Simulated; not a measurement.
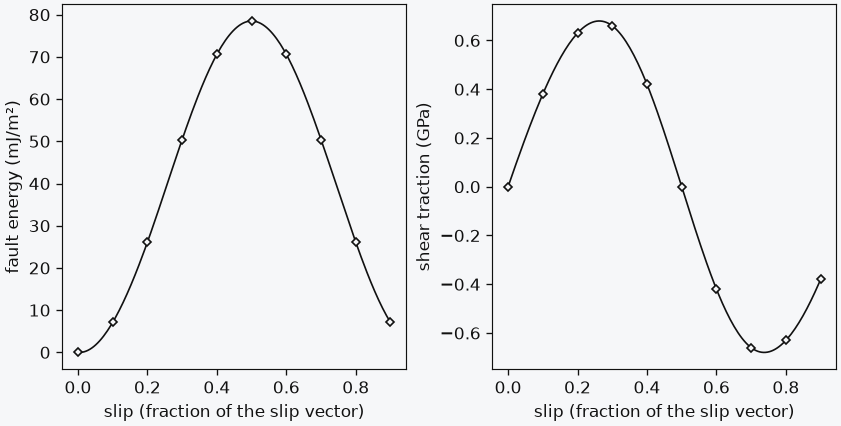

The picture above shows the fault energy and shear traction against slip for ZrS₂, space group P-3m1 (No. 164).

Structure:
```yaml
crystal:
  lattice:
    - [-3.62739, 0.00000, 0.00000]
    - [-1.81369, -3.14141, 0.00000]
    - [0.00000, 0.00000, 11.76158]
  atoms:
    - { symbol: Zr, position: [0.00000, 0.00000, 0.25000] }
    - { symbol: Zr, position: [0.00000, 0.00000, 0.75000] }
    - { symbol: S, position: [0.33333, 0.33333, 0.87354] }
    - { symbol: S, position: [0.33333, 0.33333, 0.37354] }
    - { symbol: S, position: [0.66667, 0.66667, 0.12646] }
    - { symbol: S, position: [0.66667, 0.66667, 0.62646] }
```

Method: rigid slide of a crystal across a plane by tilting cell vector c, one fault a cell, unrelaxed, by plane-wave density functional theory with PAW datasets, free energies less that of the undisturbed cell; scalar-relativistic. Level: PBEsol, no spin polarisation.

```json
{"setting": "wave cutoff", "value": "420 eV"}
{"setting": "k mesh", "value": "9×9×3"}
{"setting": "occupations", "value": "Gaussian"}
{"setting": "smearing width", "value": "0.05 eV"}
{"setting": "k shift", "value": "(0, 0, 0) (mesh steps)"}
{"setting": "start", "value": "relaxed"}
{"setting": "height of the cut", "value": "0 (fraction of cell vector c)"}
{"setting": "slip vector", "value": "(1, 0) (multiples of cell vectors a and b)"}
```

The points at slip 0.6, 0.7, 0.8 and 0.9 follow from computed ones by symmetry.

> How high is the barrier to slip, and is there a metastable fault?

The highest fault energy among the points, a lower bound to the barrier to rigid slip along this vector, is 78.5 mJ/m² at slip 0.5; no local minimum, hence no metastable fault, shows among the points.

> Read off the course of the shear traction.

It goes from 0.00 GPa at slip 0.0 to −0.38 GPa at 0.9, not monotonically, with a high of 0.66 GPa at 0.3 and a low of −0.66 GPa at 0.7.

Keep in mind: odd k mesh can miss points on the zone edge.

The computed values:

```
slip (fraction of the slip vector)  fault energy (mJ/m²)  shear traction (GPa)
                               0.0                   0.0                  0.00
                               0.1                   7.1                  0.38
                               0.2                  26.1                  0.63
                               0.3                  50.4                  0.66
                               0.4                  70.6                  0.42
                               0.5                  78.5                  0.00
                               0.6                  70.6                 -0.42
                               0.7                  50.4                 -0.66
                               0.8                  26.1                 -0.63
                               0.9                   7.1                 -0.38
```

Time and hardware: 6 of the runs behind this (PBEsol single point; inputs of 6 atoms) needed 4.7 to 18 s of wall time each (median 14 s), on 2 threads of Arm Neoverse V1. Launch command: `dft run input.yaml --threads 2 --pin off --max-ram 5120MiB --backend cpu --events-out ev --progress --plain --runs-dir out`. The hosts were shared, and the program was a development build.
